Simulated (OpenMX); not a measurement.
**As2Se3: 7 runs along one coordinate**

System: As2Se3 (C2/m, 10 atoms in the cell).
Method: Kohn-Sham DFT of a periodic cell, LDA, OpenMX 2013 LDA set, no spin polarisation (OpenMX 3.8.5).

The 7 runs differ only in the geometry, by an even scaling of the cell at fixed fractional positions. The structure derives from a Materials Project entry.

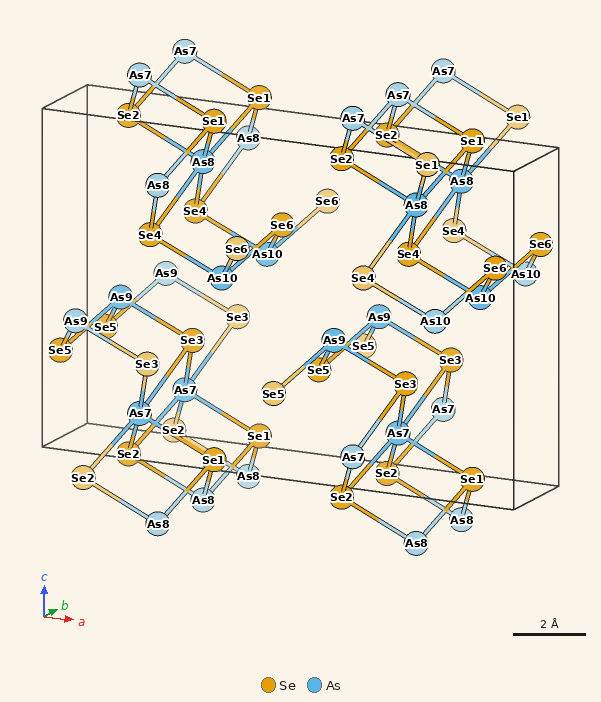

Figure 1. The structure of run 4 (ball-and-stick view of the cell 2 times as large as that of the calculation, set on its symmetry axes, seen slightly off an axis; neighbours outside the cell are drawn fainter; atoms are numbered from 1 in the order of the input). An atom can appear more than once, as a periodic image.

### Input of run 4
```
System.CurrrentDirectory             ./
System.Name                          As2Se3
DATA.PATH                            ./DFT_DATA13
level.of.stdout                      1
level.of.fileout                     0
Species.Number                       2
<Definition.of.Atomic.Species
  Se  Se7.0-s3p2d2           Se_CA13
  As  As7.0-s3p2d2           As_CA13
Definition.of.Atomic.Species>

Atoms.Number                         10
Atoms.SpeciesAndCoordinates.Unit     FRAC
<Atoms.SpeciesAndCoordinates
    1  Se    0.3646859800    0.3646859800    0.0301955300   3.000  3.000
    2  Se    0.6353140200    0.6353140200    0.9698044700   3.000  3.000
    3  Se    0.7708478200    0.7708478200    0.3301369500   3.000  3.000
    4  Se    0.2291521800    0.2291521800    0.6698630500   3.000  3.000
    5  Se    0.0387712200    0.0387712200    0.2931058500   3.000  3.000
    6  Se    0.9612287800    0.9612287800    0.7068941500   3.000  3.000
    7  As    0.2067324700    0.2067324700    0.1373784000   7.500  7.500
    8  As    0.7932675300    0.7932675300    0.8626216000   7.500  7.500
    9  As    0.6187843500    0.6187843500    0.4298956300   7.500  7.500
   10  As    0.3812156500    0.3812156500    0.5701043700   7.500  7.500
Atoms.SpeciesAndCoordinates>

Atoms.UnitVectors.Unit               Ang
<Atoms.UnitVectors
     7.0572373928   -1.8685869900    0.0000000000
     7.0572373928    1.8685869900    0.0000000000
    -0.6002215726    0.0000000000    9.6639783959
Atoms.UnitVectors>

scf.XcType                           LDA
scf.SpinPolarization                 off
scf.ElectronicTemperature            580.226
scf.energycutoff                     500.0
scf.maxIter                          100
scf.EigenvalueSolver                 band
scf.Kgrid                            7 7 3
scf.Mixing.Type                      rmm-diisk
scf.Init.Mixing.Weight               0.05
scf.Min.Mixing.Weight                0.001
scf.Max.Mixing.Weight                0.3
scf.Mixing.History                   25
scf.Mixing.StartPulay                8
scf.criterion                        1.0e-8
scf.stress.tensor                    on
MD.Type                              nomd
Band.dispersion                      on
Band.Nkpath                          10
<Band.kpath
   11   0.000000  0.000000  0.000000    0.500000  0.500000 -1.000000  G Y
    8   0.500000  0.500000 -1.000000    0.032822  0.032822 -1.417741  Y F
   11   0.032822  0.032822 -1.417741    0.500000  0.500000 -0.500000  F L
   12   0.500000  0.500000 -0.500000    0.733996  0.266004 -0.500000  L I
   13   0.266004 -0.266004  0.500000    0.000000  0.000000  0.500000  I1 Z
   13   0.000000  0.000000  0.500000    0.967178  0.967178  0.417741  Z F1
   10   0.500000  0.500000 -1.000000    0.698199  0.301801 -1.000000  Y X1
   15   0.301801 -0.301801  0.000000    0.000000  0.000000  0.000000  X G
   14   0.000000  0.000000  0.000000    0.500000  0.000000 -0.500000  G N
   13   0.500000  0.000000  0.000000    0.000000  0.000000  0.000000  M G
Band.kpath>
```

Command:
```bash
openmx As2Se3.dat -nt 1 > As2Se3.std
```

Lattice vectors (Å) and fractional positions of run 4:
```
   7.057237   -1.868587    0.000000
   7.057237    1.868587    0.000000
  -0.600222    0.000000    9.663978
Se  0.364686  0.364686  0.030196
Se  0.635314  0.635314  0.969804
Se  0.770848  0.770848  0.330137
Se  0.229152  0.229152  0.669863
Se  0.038771  0.038771  0.293106
Se  0.961229  0.961229  0.706894
As  0.206732  0.206732  0.137378
As  0.793268  0.793268  0.862622
As  0.618784  0.618784  0.429896
As  0.381216  0.381216  0.570104
```

Run 2 has the same physical settings and fractional positions; its lattice vectors (Å) are:
```
   6.961858   -1.843333    0.000000
   6.961858    1.843333    0.000000
  -0.592109    0.000000    9.533368
```

### Results, with one run withheld

```csv
run,volume per atom (Å³),"free energy per atom, from the lowest run given (meV)",gap on the mesh (eV)
1,23.959,9.02,0.42
2,24.468,?,?
3,24.978,0.00,0.43
4,25.488,1.97,0.44
5,25.998,7.62,0.44
6,26.507,16.61,0.45
7,27.017,28.67,0.45
```

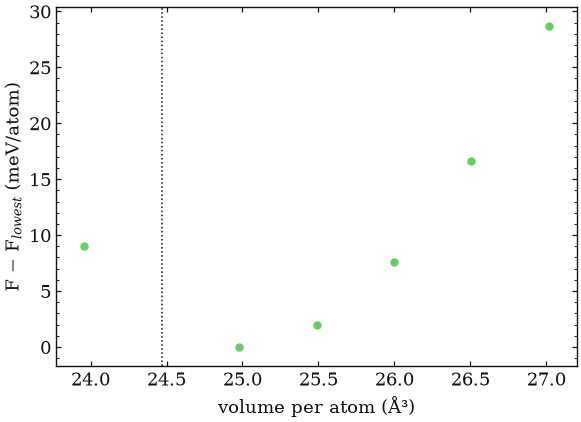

Figure 2. Free energy per atom of the runs given; the dotted line marks run 2.

Estimate the energy of run 2 from the others.

A cubic polynomial in V^(−2/3) (the Birch–Murnaghan form), fitted to the 6 runs given, misses them by at most 0.02 meV per atom. With x = V^(−2/3) − 0.11505 Å⁻², it reads F = 3.1273 − 3182.4 x + 8.1174e+05 x² + 6.3585e+05 x³ (meV per atom). At run 2 it gives 2.22 meV per atom, and the run itself gives 2.19. The fit has its minimum at 24.986 Å³ per atom, where V d²F/dV² gives 63.6 GPa. Cell shape and fractional positions are held, so this is the stiffness under even scaling; the relaxed bulk modulus wasn't computed and can be far lower in a crystal of layers, chains or molecules like this one. The gap on the mesh goes, without turning, from 0.42 eV in run 1 to 0.45 eV in run 7; run 2 has 0.42 eV. These are gaps of this functional on this mesh, which can miss the band edges; they aren't the measured gap.

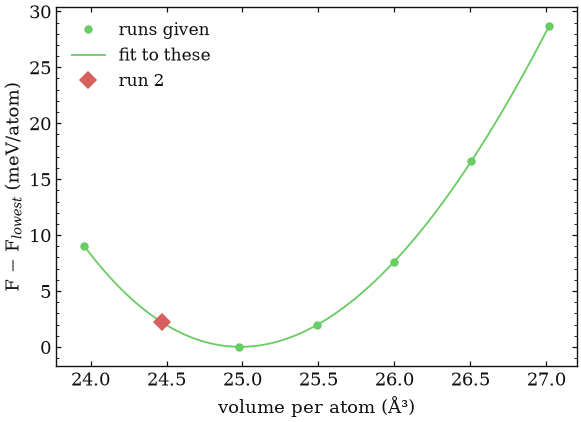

Figure 3. The fit and the withheld run.

### Some lines of the output (run 2)
```
[...]
  Cell_Volume =   1651.207808644125 (Bohr^3)
        Total energy (Hartree) at MD = 1
   kloop=0
   kloop=1
   kloop=73
```

Notes: Points of doubt noted for this run: few d functions beyond semicore. With a small basis of atomic orbitals these values can differ much from converged plane-wave results.

Wall-clock times with 10 atoms in the input: LDA single point (6 runs), 6.7 to 7.3 min each; LDA band structure, 7.6 min. They ran on one thread of Arm Neoverse V1. This isn't a like-for-like benchmark. The hosts were shared, so the times are rough.
